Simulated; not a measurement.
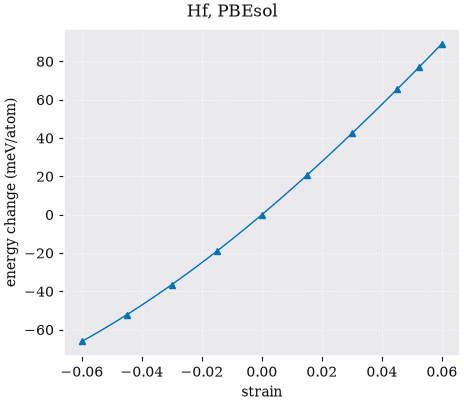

The plot gives the computed energy change against strain for Hf, space group Im-3m (No. 229).

Structure:
```
CELL_PARAMETERS angstrom
-1.80500 1.80500 1.80500
1.80500 -1.80500 1.80500
1.80500 1.80500 -1.80500
ATOMIC_POSITIONS crystal
Hf 0.00000 0.00000 0.00000
```

How it was computed, with an electronic-structure code: homogeneous strain of a crystal along one Voigt pattern with engineering shear, fractional coordinates fixed, by plane-wave density functional theory with PAW datasets, free energies less that of the undisturbed cell, pressure positive in compression; scalar-relativistic. Level: PBEsol, no spin polarisation.

- wave cutoff: 420 eV
- k mesh: 18×18×18
- occupations: Gaussian
- smearing width: 0.15 eV
- k shift: (0, 0, 0) (mesh steps)
- start: as given
- strain pattern: (1, 0, 0, 0, 0, 0) (xx yy zz yz xz xy with engineering shear)

From this curve and the settings, what does the calculation give for the tensile stress summed over the strain pattern and pressure at the same points?

The tensile stress summed over the strain pattern rises from 5.843 GPa at strain −0.0600 to 11.034 GPa at 0.0600. The pressure falls from −3.665 GPa at strain −0.0600 to −12.773 GPa at 0.0600.

| strain | tensile stress summed over the strain pattern (GPa) | pressure (GPa) |
| --- | --- | --- |
| −0.0600 | 5.843 | −3.665 |
| −0.0450 | 6.763 | −5.175 |
| −0.0300 | 7.536 | −6.566 |
| −0.0150 | 8.283 | −7.840 |
| 0.0000 | 9.007 | −9.007 |
| 0.0150 | 9.647 | −10.078 |
| 0.0300 | 10.182 | −11.056 |
| 0.0450 | 10.635 | −11.950 |
| 0.0525 | 10.839 | −12.370 |
| 0.0600 | 11.034 | −12.773 |

Note: reference crystal is not relaxed.

Cost: 10 of the runs behind this (PBEsol single point) took 4.4 to 14 s of wall time each (median 10 s), on one thread of Arm Neoverse V1. Launch command: `dft run input.yaml --threads 1 --pin off --max-ram 2560MiB --backend cpu --events-out ev --progress --plain --runs-dir out`. The hosts were shared with other jobs. The program was a development build.
